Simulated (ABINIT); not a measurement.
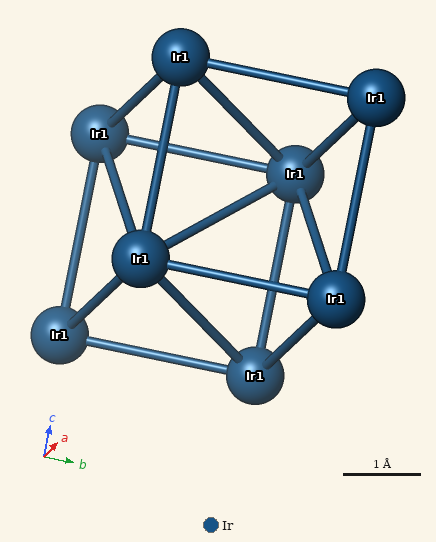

Figure 1. The structure as given in the input (ball-and-stick view of the reduced cell, seen at an oblique angle; atoms are numbered from 1 in the order of the input).

# Single-point calculation, with input and output: Ir

System: Ir (P-1, 1 atom in the cell).
Method: Kohn-Sham DFT of a periodic cell, PBEsol, JTH PAW PBE v2.0, no spin polarisation (ABINIT 10.8.3).

The structure derives from an entry of the Crystallography Open Database.

Log:
```
.Version 10.8.3 of ABINIT
 Symmetries : space group P-1 (#  2); Bravais aP (primitive triclinic)
================================================================================
 Values of the parameters that define the memory need of the present run
     intxc =       0    ionmov =       0      iscf =      17    lmnmax =      18
     lnmax =       6     mgfft =      20  mpssoang =       3    mqgrid =    3001
     natom =       1  nloc_mem =       2    nspden =       1   nspinor =       1
    nsppol =       1      nsym =       2    n1xccc =       1    ntypat =       1
    occopt =       3   xclevel =       2
       mpw =         303          nfft =        8000          nkpt =         868
 PAW method is used; the additional fine FFT grid is defined by:
   mgfftf=        30    nfftf =     24300
================================================================================
================================================================================

--------------------------------------------------------------------------------
------------- Echo of variables that govern the present computation ------------
--------------------------------------------------------------------------------
 -outvars: echo values of preprocessed input variables --------
            acell      5.2077963669E+00  5.0850964183E+00  5.1146289613E+00 Bohr
              amu      1.92220000E+02
          chkprim           0
      chksymtnons           0
             ecut      1.60000000E+01 Hartree
           enunit           2
                       outvar_i_n : Printing only first  50 k-points.
              ixc     -116133
                       outvar_i_n : Printing only first  50 k-points.
         kptrlatt       12    0    0      0   12    0      0    0   12
          kptrlen      6.07764138E+01
            natom           1
            nband          12
            ngfft          20      20      20
          ngfftdg          30      27      30
             nkpt         868
            nstep         100
             nsym           2
           ntypat           1
                       prtocc : prtvol=0, do not print more k-points.
           occopt           3
        pawecutdg      3.20000000E+01 Hartree
         pawxcdev           0
           prtden           0
        prtebands           0
           prteig           0
            prtwf           0
            rprim     -3.2759437000E-03  7.1062213910E-01  7.0356623260E-01
                       7.0548028890E-01  8.5093664000E-03  7.0867845500E-01
                       7.0188337500E-01  7.1224714100E-01  7.9836098000E-03
          spgroup           2
           tolsym      1.00000000E-06
           tolvrs      1.00000000E-09
           tsmear      1.83746611E-03 Hartree
            typat      1
           useylm           1
                       outvars : Printing only first  50 k-points.
           xangst     -3.3053916245E-02 -3.2126992359E-02 -1.0871104628E-02
            xcart     -6.2462849092E-02 -6.0711216808E-02 -2.0543410433E-02
             xred     -2.3390000000E-03 -3.1610000000E-03 -1.4252000000E-02
            znucl       77.00000

================================================================================

 chkinp: Checking input parameters for consistency.

================================================================================
== DATASET  1 ==================================================================

--- !DatasetInfo
iteration_state: {dtset: 1, }
dimensions: {natom: 1, nkpt: 868, mband: 12, nsppol: 1, nspinor: 1, nspden: 1, mpw: 303, }
cutoff_energies: {ecut:  16.0, pawecutdg:  32.0, }
electrons: {nelect:   1.50000000E+01, charge:   0.00000000E+00, occopt:   3.00000000E+00, tsmear:   1.83746611E-03, }
meta: {optdriver: 0, ionmov: 0, optcell: 0, iscf: 17, paral_kgb: 0, }
...

 Real(R)+Recip(G) space primitive vectors, cartesian coordinates (Bohr,Bohr^-1):
 R(1)= -0.0170604  3.7007754  3.6640297  G(1)= -0.1383547  0.1348158  0.1361115
 R(2)=  3.5874353  0.0432709  3.6036983  G(2)=  0.1390970 -0.1386501  0.1406882
 R(3)=  3.5898730  3.6428799  0.0408332  G(3)=  0.1389013  0.1391966 -0.1399458
 Unit cell volume ucvol=  9.4872648E+01 bohr^3
 Angles (23,13,12)=  5.95435387E+01  5.93723821E+01  5.98451942E+01 degrees

 Coarse grid specifications (used for wave-functions):

 getcut: wavevector=  0.0000  0.0000  0.0000  ngfft=  20  20  20
         ecut(hartree)=     16.000   => boxcut(ratio)=   2.13296

 Fine grid specifications (used for densities):

 getcut: wavevector=  0.0000  0.0000  0.0000  ngfft=  30  27  30
         ecut(hartree)=     32.000   => boxcut(ratio)=   2.00924

--- Pseudopotential description ------------------------------------------------
- pspini: atom type   1  psp file is ./Ir.GGA_PBE-JTH.xml
 Pseudopotential format is: paw10
 basis_size (lnmax)=  6 (lmn_size= 18), orbitals=   0   0   1   1   2   2
 Spheres core radius: rc_sph= 2.51065676
 Shapefunction is SIN type: shapef(r)=[sin(pi*r/rshp)/(pi*r/rshp)]**2
 Radius for shape functions =  2.20407242
 Compensation charge density is not taken into account in XC energy/potential

   5.25859805E+02                                ecore*ucvol(ha*bohr**3)
--------------------------------------------------------------------------------

================================================================================

--- !BeginCycle
iteration_state: {dtset: 1, }
solver: {iscf: 17, nstep: 100, nline: 4, wfoptalg: 10, }
tolerances: {tolvrs: 1.00E-09, }
...

     iter   Etot(hartree)      deltaE(h)  residm     nres2
 ETOT  1  -76.036805818440    -7.604E+01 3.520E+01 3.426E+00
 ETOT  2  -77.134392081678    -1.098E+00 3.606E-01 4.016E+00
 ETOT  3  -77.120998753655     1.339E-02 1.793E-01 7.941E-01
 ETOT  4  -77.119030306793     1.968E-03 5.529E-02 4.583E-02
 ETOT  5  -77.119092710984    -6.240E-05 1.271E-01 6.110E-04
 ETOT  6  -77.119102636180    -9.925E-06 7.617E-03 3.603E-04
 ETOT  7  -77.119101867636     7.685E-07 1.666E-03 1.629E-06
 ETOT  8  -77.119101923150    -5.551E-08 6.270E-04 1.414E-06
 ETOT  9  -77.119101923290    -1.398E-10 6.602E-04 8.330E-07
 ETOT 10  -77.119101919671     3.618E-09 7.393E-04 6.617E-09
 ETOT 11  -77.119101919786    -1.150E-10 4.865E-04 1.748E-09
 ETOT 12  -77.119101919782     4.107E-12 5.611E-04 7.843E-12

 At SCF step   12       nres2   =  7.84E-12 < tolvrs=  1.00E-09 =>converged.

 Cartesian components of stress tensor (hartree/bohr^3)
  sigma(1 1)= -8.70607225E-05  sigma(3 2)=  2.82501459E-04
  sigma(2 2)=  8.91903335E-05  sigma(3 1)= -5.89823208E-05
  sigma(3 3)= -4.63813892E-05  sigma(2 1)= -4.31349798E-05

--- !ResultsGS
iteration_state: {dtset: 1, }
comment   : Summary of ground state results
lattice_vectors:
- [ -0.0170604,   3.7007754,   3.6640297, ]
- [  3.5874353,   0.0432709,   3.6036983, ]
- [  3.5898730,   3.6428799,   0.0408332, ]
lattice_lengths: [   5.20780,    5.08510,    5.11463, ]
lattice_angles: [ 59.544,  59.372,  59.845, ] # degrees, (23, 13, 12)
lattice_volume:   9.4872648E+01
convergence: {deltae:  4.107E-12, res2:  7.843E-12, residm:  5.611E-04, diffor: null, }
etotal    :  -7.71191019E+01
entropy   :   0.00000000E+00
fermie    :   5.61247821E-01
cartesian_stress_tensor: # hartree/bohr^3
- [ -8.70607225E-05,  -4.31349798E-05,  -5.89823208E-05, ]
- [ -4.31349798E-05,   8.91903335E-05,   2.82501459E-04, ]
- [ -5.89823208E-05,   2.82501459E-04,  -4.63813892E-05, ]
pressure_GPa:   4.3398E-01
xred      :
- [ -2.3390E-03,  -3.1610E-03,  -1.4252E-02, Ir]
cartesian_forces: # hartree/bohr
- [ -0.00000000E+00,  -0.00000000E+00,  -0.00000000E+00, ]
force_length_stats: {min:   0.00000000E+00, max:   0.00000000E+00, mean:   0.00000000E+00, }
...

 Integrated electronic density in atomic spheres:
 ------------------------------------------------
 Atom  Sphere_radius  Integrated_density
    1        2.51066         13.64428800

================================================================================

 ----iterations are completed or convergence reached----

 Mean square residual over all n,k,spin=   25.902E-08; max=  56.113E-05
 reduced coordinates (array xred) for    1 atoms
      -0.002339000000     -0.003161000000     -0.014252000000
 rms dE/dt=  0.0000E+00; max dE/dt=  0.0000E+00; dE/dt below (all hartree)
    1       0.000000000000      0.000000000000      0.000000000000

 cartesian coordinates (angstrom) at end:
    1     -0.03305391624507    -0.03212699235939    -0.01087110462819

 cartesian forces (hartree/bohr) at end:
    1     -0.00000000000000    -0.00000000000000    -0.00000000000000
 frms,max,avg= 0.0000000E+00 0.0000000E+00   0.000E+00  0.000E+00  0.000E+00 h/b

 cartesian forces (eV/Angstrom) at end:
    1     -0.00000000000000    -0.00000000000000    -0.00000000000000
 frms,max,avg= 0.0000000E+00 0.0000000E+00   0.000E+00  0.000E+00  0.000E+00 e/A
 length scales=  5.207796366867  5.085096418332  5.114628961284 bohr
              =  2.755847154500  2.690917138000  2.706545086700 angstroms
 Fermi (or HOMO) energy (hartree) =   0.56125   Average Vxc (hartree)=  -0.49077
 Eigenvalues (hartree) for nkpt= 868  k points:
 kpt#   1, nband= 12, wtk=  0.00058, kpt=  0.0000  0.0000  0.0000 (reduced coord)
  -1.25561   -1.25455   -1.25428    0.14471    0.40522    0.41760    0.42249    0.51222
   0.52085    0.70337    1.06307    1.24744
      occupation numbers for kpt#   1
   2.00000    2.00000    2.00000    2.00000    2.00000    2.00000    2.00000    2.00000
   2.00000    0.00000    0.00000    0.00000
 prteigrs : prtvol=0 or 1, do not print more k-points.

 Fermi (or HOMO) energy (eV) =  15.27233   Average Vxc (eV)= -13.35446
 Eigenvalues (   eV  ) for nkpt= 868  k points:
 kpt#   1, nband= 12, wtk=  0.00058, kpt=  0.0000  0.0000  0.0000 (reduced coord)
 -34.16681  -34.13803  -34.13064    3.93788   11.02654   11.36359   11.49657   13.93819
  14.17298   19.13973   28.92748   33.94467
 prteigrs : prtvol=0 or 1, do not print more k-points.

--- !EnergyTerms
iteration_state     : {dtset: 1, }
comment             : Components of total free energy in Hartree
kinetic             :  9.62145042026427E+00
hartree             :  8.12266835772919E+00
xc                  : -3.61847221071461E+00
Ewald energy        : -7.12373563154733E+01
psp_core            :  5.54279675317777E+00
local_psp           : -3.28950213374619E+01
PAW spherical_terms :  7.34500570067925E+00
internal            : -7.71189286317993E+01
'-kT*entropy'       : -1.74289052544353E-04
total_energy        : -7.71191029208518E+01
total_energy_eV     : -2.09851769652286E+03
...

--- !EnergyTermsDC
iteration_state     : {dtset: 1, }
comment             : '"Double-counting" decomposition of free energy'
band_energy         : -3.97069814980342E+00
Ewald energy        : -7.12373563154733E+01
psp_core            :  5.54279675317777E+00
xc_dc               : -7.29890410027706E+00
PAW spherical_terms : -1.54765818353748E-01
internal            : -7.71189276307297E+01
'-kT*entropy'       : -1.74289052544353E-04
total_energy_dc     : -7.71191019197823E+01
total_energy_dc_eV  : -2.09851766928237E+03
...

--- !EnergyTermsWithPAWCore
iteration_state     : {dtset: 1, }
comment             : 'Components of total free energy, including PAW core contributions'
Total energy        : -1.78229286721457E+04
Total energy DC     : -1.78229286711446E+04
Total energy (eV)   : -4.84986596132325E+05
Total energy DC (eV): -4.84986596105084E+05
...

 Cartesian components of stress tensor (hartree/bohr^3)
  sigma(1 1)= -8.70607225E-05  sigma(3 2)=  2.82501459E-04
  sigma(2 2)=  8.91903335E-05  sigma(3 1)= -5.89823208E-05
  sigma(3 3)= -4.63813892E-05  sigma(2 1)= -4.31349798E-05

-Cartesian components of stress tensor (GPa)         [Pressure=  4.3398E-01 GPa]
- sigma(1 1)= -2.56141489E+00  sigma(3 2)=  8.31147986E+00
- sigma(2 2)=  2.62407021E+00  sigma(3 1)= -1.73531979E+00
- sigma(3 3)= -1.36458758E+00  sigma(2 1)= -1.26907492E+00

== END DATASET(S) ==============================================================
================================================================================

 -outvars: echo values of variables after computation  --------
            acell      5.2077963669E+00  5.0850964183E+00  5.1146289613E+00 Bohr
           etotal     -7.7119101920E+01
            fcart     -0.0000000000E+00 -0.0000000000E+00 -0.0000000000E+00
            rprim     -3.2759437000E-03  7.1062213910E-01  7.0356623260E-01
                       7.0548028890E-01  8.5093664000E-03  7.0867845500E-01
                       7.0188337500E-01  7.1224714100E-01  7.9836098000E-03
           strten     -8.7060722460E-05  8.9190333470E-05 -4.6381389225E-05
                       2.8250145860E-04 -5.8982320765E-05 -4.3134979811E-05
           xangst     -3.3053916245E-02 -3.2126992359E-02 -1.0871104628E-02
             xred     -2.3390000000E-03 -3.1610000000E-03 -1.4252000000E-02
 Calculation completed.
```

This output came from the following input.

The input:
```
# Pseudopotentials
pp_dirpath "./"
pseudos "Ir.GGA_PBE-JTH.xml"

# Structure
acell 2.7558471545 2.690917138 2.7065450867 Angstrom
rprim
    -0.0032759437     0.7106221391     0.7035662326
     0.7054802889     0.0085093664     0.7086784550
     0.7018833750     0.7122471410     0.0079836098
ntypat 1
znucl 77
natom 1
typat 1
xred
    -0.0023390000    -0.0031610000    -0.0142520000
chkprim 0
chksymtnons 0
tolsym 1.0e-6

# Plane-wave basis
ecut 16.0
pawecutdg 32.0
pawxcdev 0

# k points
kptopt 1
ngkpt 12 12 12
nshiftk 1
shiftk 0.0 0.0 0.0

# Exchange and correlation
ixc -116133

# Bands and occupations
nband 12
occopt 3
tsmear 0.05 eV

# SCF cycle
nstep 100
tolvrs 1.0e-9

# Output
iomode 3
prtwf 0
prtden 0
prteig 0
prtebands 0
enunit 2
```

Run as:
```bash
abinit run.abi > log 2>&1
```

Key numbers:

```tsv
quantity	value
outcome	converged
space group (tolerance 0.01 Å)	P-1 (2)
electrons treated	15
free energy	−2098.5177 eV
Fermi energy	15.272 eV
gap on the k-point mesh	none (metallic)
pressure	0.43 GPa
largest force (length of the vector)	under 0.001 eV/Å
hardware	1 thread of AMD EPYC 7571, 128 GiB of memory available, shared host
wall time	3.4 min
peak memory	0.2 GiB
```

Notes:

Spin–orbit coupling is left out, which matters for Ir.
